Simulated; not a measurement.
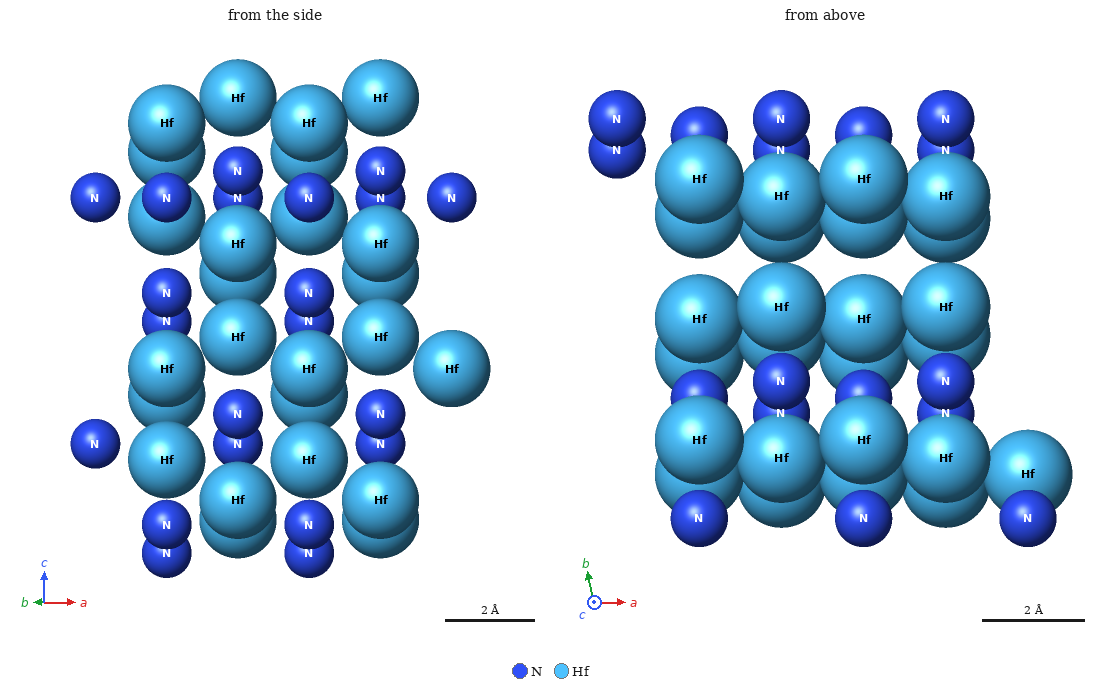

A spheres-only picture of a periodic slab, seen from the side and from above. The surface normal points up in side views; the vacuum is left out. 2×1 cells are drawn in the plane, with atoms at the edges repeated.

The cell holds 12 Hf, 8 N. The slab was cut from bulk Hf3N2 (R-3m).

Are the two faces alike, and what ends them?

Answer. The top face ends in Hf, the bottom face in N. The faces differ, so the slab can carry a dipole.

How far apart are the outermost atoms along the normal?

Answer. About 10 Å from the lowest to the highest atom.

On which plane does the slab lie?

Answer. (1 0 1).

Level of theory and settings: unnamed code, DFT PBE, scalar-relativistic, plane waves, PAW, 420 eV cutoff, an 11×5×1 grid in reciprocal space, Gaussian smearing of 0.1 eV, no spin polarisation.

What is the work function on either side?

Answer. 3.83 eV at the top and 4.75 eV at the bottom.

The cell started as a structure based on an entry of the Materials Project, from which, or from its relaxed cell, a slab was cut. The atoms were relaxed in a fixed cell with the program, DFT PBE, scalar-relativistic, plane waves, PAW.

The PBE relaxation behind this (20 atoms in its input) needed 44 min (wall time) on 4 threads of Arm Neoverse N1, with a peak memory of 4.4 GiB. The command was `dft run input.yaml --threads 4 --pin off --max-ram 9216MiB --backend cpu --events-out ev --progress --plain --runs-dir out`. The host was shared with other jobs. The program was a development build.
